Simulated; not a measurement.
Structure data:

```
O Ir
1.0
     3.15357    0.00000    0.00000
     0.00000    4.47149    0.00000
     0.00000    0.00000   25.41729
O Ir
8 4
Direct
  0.50000 0.19122 0.33203
  0.50000 0.80878 0.39931
  0.00000 0.30878 0.42000
  0.00000 0.69122 0.48727
  0.50000 0.19288 0.50881
  0.50000 0.78841 0.57307
  0.00000 0.28763 0.59896
  0.00000 0.63776 0.66797
  0.00000 0.00000 0.36567
  0.50000 0.50000 0.45364
  0.00000 0.99772 0.54245
  0.50000 0.49831 0.63100
```

**What does this file describe?**

This is IrO2. Cell content 4 Ir, 8 O; Z = 4. The numbers of neighbours within bonding distance are Ir 5 to 6 (mean 5.5) and O 2 to 3 (mean 2.8). The contacts within bonding distance build IrO2 layers parallel to (001).

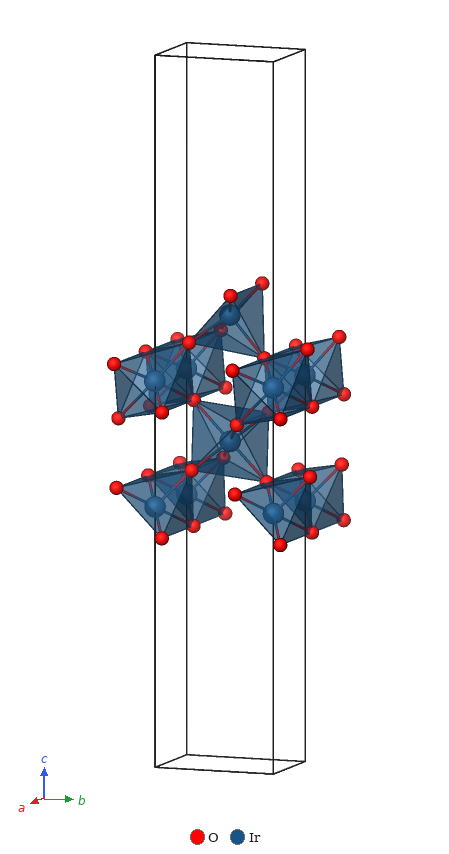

Polyhedral representation of a periodic structure, projected slightly off an axis. The outline marks the simulation cell. Some atoms of the next cells are drawn as well.

The cell started as a structure based on an entry of the Crystallography Open Database, from which, or from its relaxed cell, a slab was cut. The atoms were relaxed in a fixed cell with DFT PBEsol, scalar-relativistic, plane waves, PAW, but for six held in place.

Some atoms or directions were held in place while the rest relaxed, and force components of up to 2.0 eV/Å remain.

A run of the PBEsol relaxation behind this (12 atoms in its input) took 2.9 min on 2 threads of Arm Neoverse V1, with a peak memory of 0.85 GiB. The command was `dft run input.yaml --threads 2 --pin off --max-ram 5120MiB --backend cpu --events-out ev --progress --plain --runs-dir out`. The host was shared with other jobs. The program was a development build.
